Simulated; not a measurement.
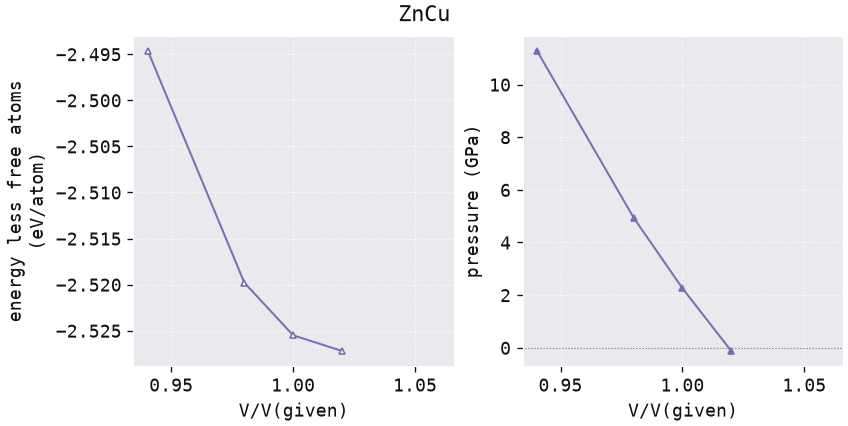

The plot gives the computed energy less free atoms and pressure against V/V(given) for ZnCu, space group Pm-3m (No. 221).

Cell as given: a = 2.945 Å, b = 2.945 Å, c = 2.945 Å, α = 90.00°, β = 90.00°, γ = 90.00°; 2 atoms.

Computed with an electronic-structure code: periodic Kohn-Sham DFT of a crystal at fixed atoms, scaled to the stated factor times the given cell; pressure positive in compression, energy less spherical unpolarised free atoms. Level: PBE.

method all-electron LAPW; relativity scalar; k mesh 14×14×14; occupations Fermi–Dirac; smearing width 0.08 eV; basis error target 0.25 (meV/atom); nucleus Gaussian.

V(given) is 12.77 Å³/atom.

The point at V/V(given) 1.060 is left out of the plot. What does the calculation give there?

| V/V(given) | energy less free atoms (eV/atom) | pressure (GPa) |
| --- | --- | --- |
| 1.060 | −2.5202 | −4.1 |

Run times: 5 timed runs behind this (inputs of 2 atoms) took 25 to 43 s of wall time each (median 26 s), on one thread (processor not recorded). The program was a development build.
